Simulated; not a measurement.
```xyz
1
Lattice="-2.5669 0.0146 0.0197 -1.2832 1.6824 -1.5565 -1.2853 -1.8215 -1.6952" Properties=species:S:1:pos:R:3 pbc="T T T"
Zn    0.0000    0.0000    0.0000
```

Space group P-1; a cell that goes back to a database of computed crystals (as listed there, or changed since), not necessarily the ambient phase.

Computed with Kohn-Sham DFT of a periodic cell, PBE with D3(BJ), built-in PAW.

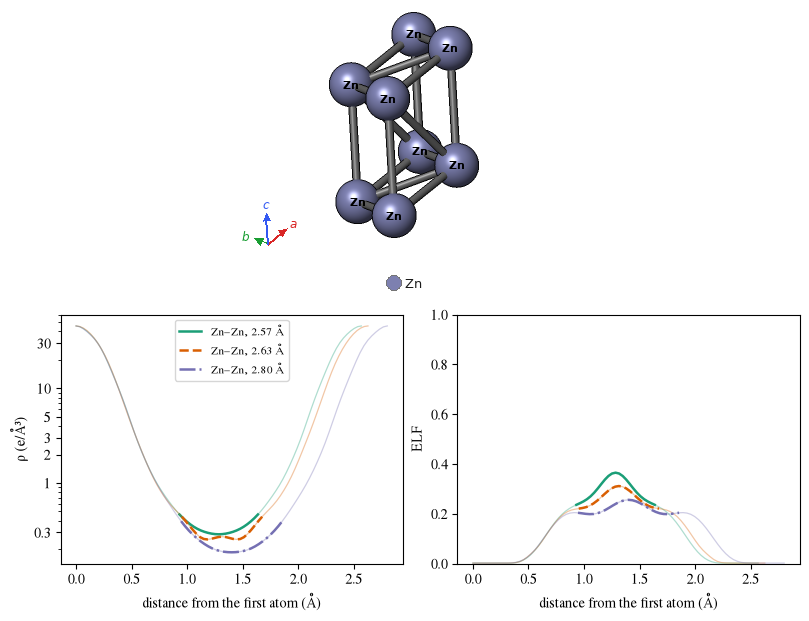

Zn. Valence pseudo-density and ELF along straight lines between neighbouring atoms. Thin, pale parts lie inside the atomic spheres. The structure is drawn too.

In a PAW calculation such maps are meaningful between the atoms, not at the nuclei.

**Compare the contacts.**

Zn–Zn (2.57 Å): ρ is about 0.29 e/Å³ halfway; the ELF is about 0.35 at the midpoint.
Zn–Zn (2.63 Å): ρ at the midpoint is about 0.27 e/Å³; the ELF is about 0.30 at the midpoint.
Zn–Zn (2.80 Å): the density is about 0.19 e/Å³ at the midpoint; the ELF is about 0.25 at the midpoint: no shared electron pair shows on this line.

The PBE+D3(BJ) cell relaxation behind this needed 88 s of wall time on 2 threads of Arm Neoverse V1, with a peak memory of 0.45 GiB. Launch command: `dft run input.yaml --threads 2 --pin off --max-ram 5632MiB --backend cpu --events-out ev --progress --plain --runs-dir out`. The host was shared, so the time is rough. The program was a development build.
